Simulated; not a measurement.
**MoS₂: density, localisation and related maps**

Input file:

```
crystal:
  lattice:
    - [3.1850687718, 0.0, 0.0]
    - [-1.5925343859, 2.7583504691, 0.0]
    - [1.1846402519, 0.0, 14.8080031482]
  atoms:
    - { symbol: Mo, position: [0.6670720345, 0.3341440689, 0.25] }
    - { symbol: Mo, position: [0.3329279655, 0.6658559311, 0.75] }
    - { symbol: S, position: [0.6956334366, 0.3325388257, 0.6444798983] }
    - { symbol: S, position: [0.3043665634, 0.6674611743, 0.3555201017] }
    - { symbol: S, position: [0.6369053891, 0.3325388257, 0.8555201017] }
    - { symbol: S, position: [0.3630946109, 0.6674611743, 0.1444798983] }
basis:
  ecutwfc: 420
kpoints:
  mp_grid: { grid: [12, 12, 2] }
hamiltonian:
  xc: pbe
scf:
  occupations: { method: gaussian, width: 0.02 }
output:
  forces: true
  stress: true
  eigenvalues: true
  write_density: true
  write_potential: true
  elf: true
  volumetric_format: npy
relax:
  adjacent_minimum: "off"
  f_tol: 0.008
  max_steps: 40
```

Launched as:

```sh
dft run input.yaml --threads 1 --pin off --max-ram 2560MiB --backend cpu --events-out ev --progress --plain --runs-dir out
```

Below, planes, directions and counts refer to the conventional cell (a = 3.19 Å, b = 5.52 Å, c = 14.86 Å, α = 90.00°, β = 94.57°, γ = 90.00°).

The fields are those of the relaxed geometry.

Space group C2/c; a cell that goes back to a database of computed crystals (as listed there, or changed since), not necessarily the ambient phase; computed without spin polarisation.

Level of theory: DFT PBE, scalar-relativistic, plane waves, PAW.

In a PAW calculation such maps are meaningful between the atoms, not at the nuclei.

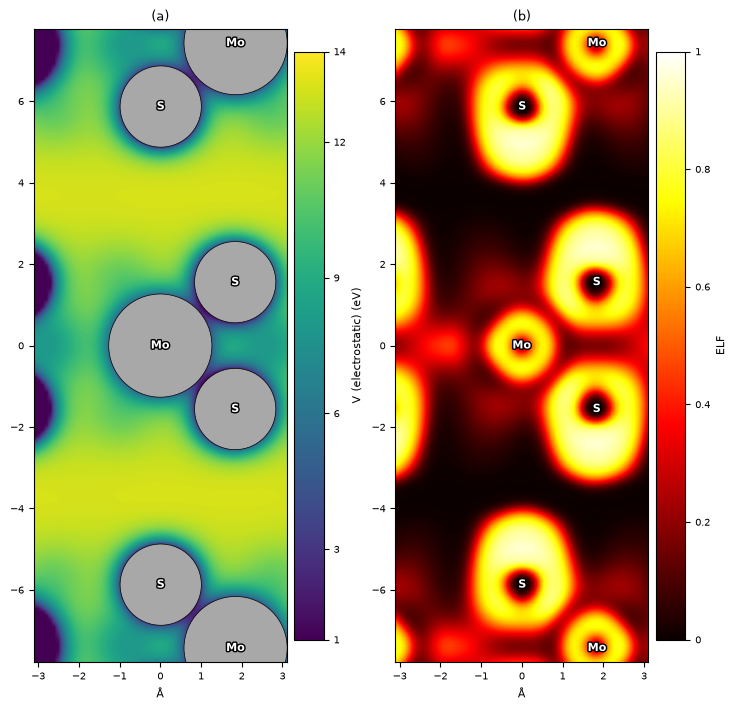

Figure 1. (a) electrostatic potential (local pseudopotential plus Hartree) felt by an electron; (b) ELF on the (100) plane of the conventional cell. Grey discs cover the atomic cores in the potential map.

> What does the map show?

The plane passes through Mo and S nuclei.
Mo–S (2.41 Å): the ELF peaks at about 0.85 in the valence shell of S, 0.8 Å from its nucleus, and is about 0.45 at the midpoint.
The features right at Mo lie inside the PAW spheres, where the map follows smoothed inner orbitals and isn't to be read closely.
Outside the cores the potential energy rises away from the atoms and is highest about 2.2 Å from the nearest atoms; its zero is arbitrary.

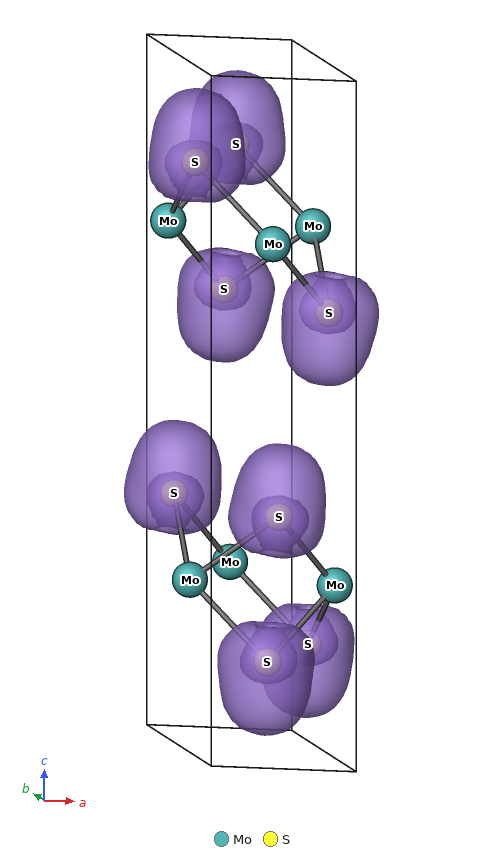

Figure 2. Isosurface of the ELF at 0.75 (purple), seen slightly off an axis. Only the valence region is drawn (cores and ρ < 0.01 e/Å³ removed). Sticks mark near contacts.

> Identify the bonds, lone pairs and shells in this picture.

The surface consists of eight regions wrapped around S (the valence shell of each), counted in one cell of 12 atoms. Regions shared between cells count once.

> Metal or insulator at this level of theory?

It is gapped, with a Kohn–Sham gap of 1.4 eV on the k-point mesh, an upper bound to the gap of this method.

Cost: the PBE relaxation behind this (6 atoms in its input) took 43 s of wall time on one thread of Intel Xeon 6975P-C (Granite Rapids), with a peak memory of 0.62 GiB. The host was shared, and the program was a development build.
